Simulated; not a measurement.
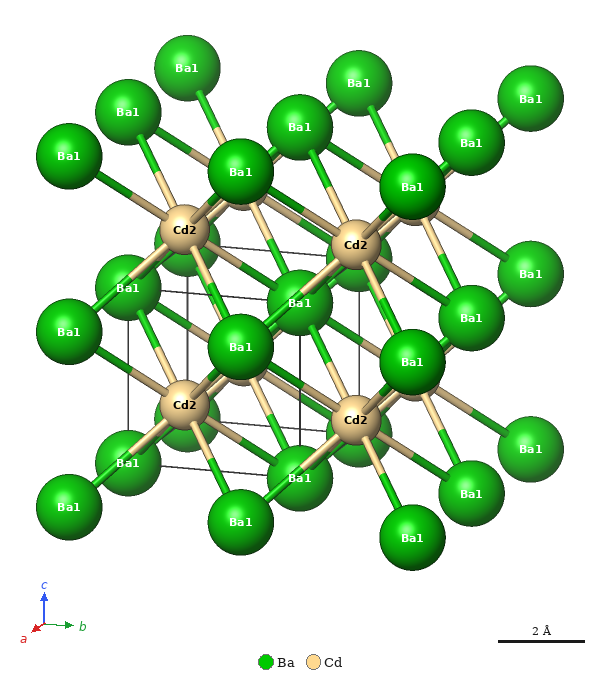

The starting point is a symmetric starting cell of BaCd. Style: ball-and-stick. Shown: the cell of the calculation, repeated 2 × 2 × 2 with one cell outlined, slightly off an axis.

Level of theory: DFT PBE, scalar-relativistic, plane waves, PAW. Settings: plane-wave cutoff 420 eV; k-point mesh 9 × 9 × 9; occupations gaussian; smearing width 0.1 eV; no spin polarisation.

The variant: The cell is strained by +0.1 % along [1 1 1] and −5.9 % across it (volume −11.4 %) and atoms are displaced by 0.03 Å relative to the cell: Ba1 0.03 Å along [−1 −1 −1], Cd2 0.03 Å along [1 1 1]. No relaxation follows. The starting cell wasn't computed here and needn't be at equilibrium, so the pressure needn't be due to the change alone.

Predict the response.

Answer. The pressure is 3.4 GPa (not all of it need come from the change, since the unchanged cell can be under pressure at this level too). The principal stresses (compression positive) are 1.5 GPa along [1 1 1] and 4.4 GPa across it. The largest forces, 0.1 eV/Å, act on Ba1 and Cd2; on Cd2 it points along [−1 −1 −1]. The forces point straight back along the displacements (cosine −1.00). Among the bonded contacts that change: Ba–Cd 3.682 → 3.470 to 3.746 Å. The space group (tolerance 0.01 Å) goes from Pm-3m (No. 221) to R3m (No. 160).

Drawn alike, the variant:

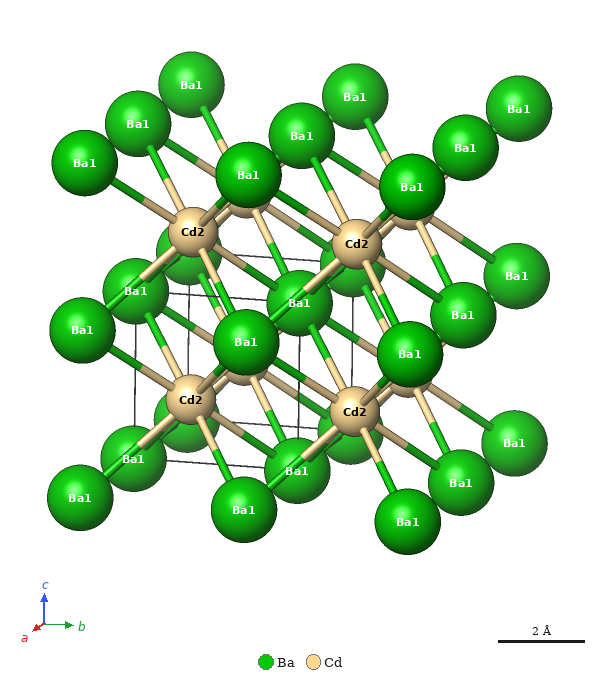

Time and hardware: the PBE single point behind this (2 atoms in its input) took 12 s of wall time on one thread (processor not recorded). The program was a development build.
